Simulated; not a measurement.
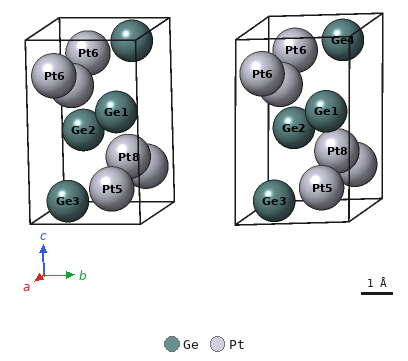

Two geometries of crystalline GePt (set up in P1), drawn at one scale. One is the start of a relaxation, the other its converged end. The picture is a spheres-only view of the cell of the calculation, seen slightly off an axis.

Level of theory: DFT PBE, scalar-relativistic, plane waves, PAW. Set-up: plane-wave cutoff 420 eV; k-point mesh 6 × 10 × 6; occupations gaussian; smearing width 0.15 eV; no spin polarisation; cell and atoms relaxed; force threshold 0.01 eV/Å; at most 80 steps.

### Which geometry has the lower energy?

The left one is the relaxed one. Case: all atoms moved at random, sigma 0.05 Å for each component, cell strained at random, sigma 0.03; relaxed back. After 3 accepted moves (5 points after the start) the energy has fallen by 60.8 meV per atom. Largest force component: 1.6 eV/Å at the start, 0.0011 eV/Å at the end. Pressure: 1.73 GPa at the start and −0.01 GPa at the end. The line search rejected the trial step at point 3 of the run, counted from 0. At 1 point the geometry stayed and the basis and grid were re-selected for the new cell (energy shift of less than 0.05 meV per atom at most each time). A Ge atom moves most relative to the cell: 0.13 Å roughly along [−1 −3 −1]. Largest moves by element: Ge 0.13 Å, Pt 0.11 Å. Cell: a 5.629 → 5.828 Å (+3.5 %), b 3.875 → 3.746 Å (−3.3 %), c 6.222 → 6.187 Å (−0.6 %), α 86.8° → 90.0°, β 91.0° → 90.0°, γ 90.2° → 90.0°. Volume −0.3 %. Some distances before and after: Ge–Pt 2.747 → 2.552 Å, Ge–Pt 2.331 → 2.512 Å, Ge–Pt 2.538 → 2.702 Å, Ge–Pt 2.833 → 2.678 Å. Bond angles that change, for instance: Pt–Ge–Pt 113.0° → 119.9°, Ge–Pt–Ge 93.5° → 86.6°, Ge–Pt–Ge 65.7° → 71.8°. The space group (tolerance 0.01 Å) goes from P1 (No. 1) to Pnma (No. 62).

Timing: the PBE cell relaxation behind this (8 atoms in its input) took 6.5 min of wall time on 2 threads of virtual AMD Turin (Zen 5), with a peak memory of 1.5 GiB. The command was `dft run input.yaml --threads 2 --pin off --max-ram 5120MiB --backend cpu --events-out ev --progress --plain --runs-dir out`. The host was shared with other jobs. The program was a development build.
